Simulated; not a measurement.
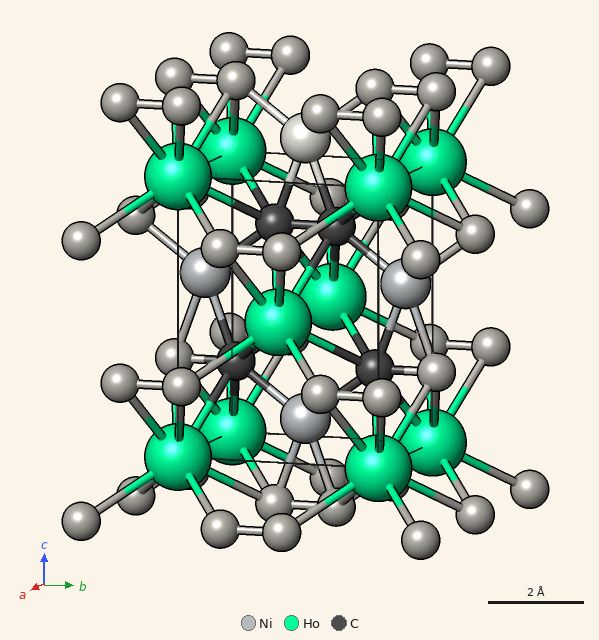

Ball-and-stick representation of a periodic structure, projected slightly off an axis. Atoms at the boundary of the conventional unit cell (the box) are drawn once for each face, edge or corner they touch. Bonds that leave the box are completed with the atoms at their other ends, in fainter colours.

Work out the formula from the picture.

HoNiC2. The cell holds 2 Ho, 2 Ni, 4 C, counting shared atoms by their share.

Which of the Bravais lattices applies?

Base-centred orthorhombic.

Determine the space group.

Amm2 (No. 38), with Ni on 2b, Ho on 2a and C on 4e.

Describe the coordination of C.

Four Ho, two Ni and one C (about 2.6 Å to Ho, 1.9 to 2.0 Å to Ni, 1.4 Å to C).

Starting structure: a structure as deposited in the Crystallography Open Database. Earlier steps of the study may have refined or changed the cell and positions. The program was used for an electronic-structure calculation on it.

At this level of theory the cell isn't at rest (compressed, at 9 GPa), so its distances can differ from those at equilibrium, the more so the softer the solid.

The run behind this (4 atoms in its input) took 52 s on 2 threads (processor not recorded). The program was a development build.
